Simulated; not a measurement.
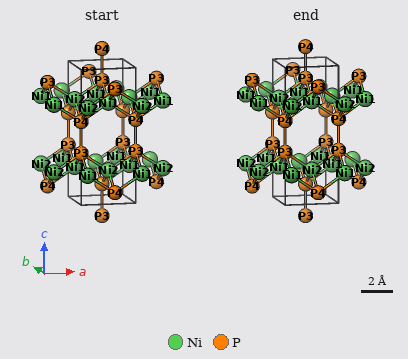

The structure of crystalline NiP (set up in I4/mmm) before (left) and after (right) a relaxation, at one scale.

Style: ball-and-stick. Shown: the conventional cell (2 times the calculation's cell), slightly off an axis. Lengths and directions refer to the drawn axes.

Case: 2 of 2 Li taken out, relaxed.

Method: DFT PBE+D3(BJ), scalar-relativistic, plane waves, PAW. Set-up: plane-wave cutoff 420 eV; k-point mesh 14 × 14 × 14; occupations gaussian; smearing width 0.1 eV; no spin polarisation; cell and atoms relaxed; force threshold 0.02 eV/Å; at most 60 steps.

Summarise the run.

Over 3 accepted moves (4 points after the start) the energy falls by 22.4 meV per cell of the calculation. The largest force component goes from 0.024 to 0.0065 eV/Å. The pressure goes from −2.39 to 0.01 GPa. The SCF was repeated once at an unchanged geometry on a basis and grid sized afresh for the cell, which shifted the energy by 0.4 meV per cell of the calculation at most. The largest moves relative to the cell, 0.024 Å, are those of P3 and P4. P3 goes along +c. Ni stays in place. The drawn cell changes as follows: a = b 3.715 → 3.636 Å (−2.1 %), c 9.100 → 9.239 Å (+1.5 %); the volume changes by −2.8 %. Among the contacts that change: P3–P4 2.136 → 2.121 Å, Ni1–P3 2.215 → 2.206 Å. Bond angles that change, for instance: P3–Ni1–P3 114.0° → 111.0°, Ni1–P3–Ni1 114.0° → 111.0°. The space group stays I4/mmm (No. 139). Cost: 32 s on 2 threads of Intel(R) Xeon(R) 6975P-C (Granite Rapids), with other jobs on the host, peak memory 0.65 GiB.
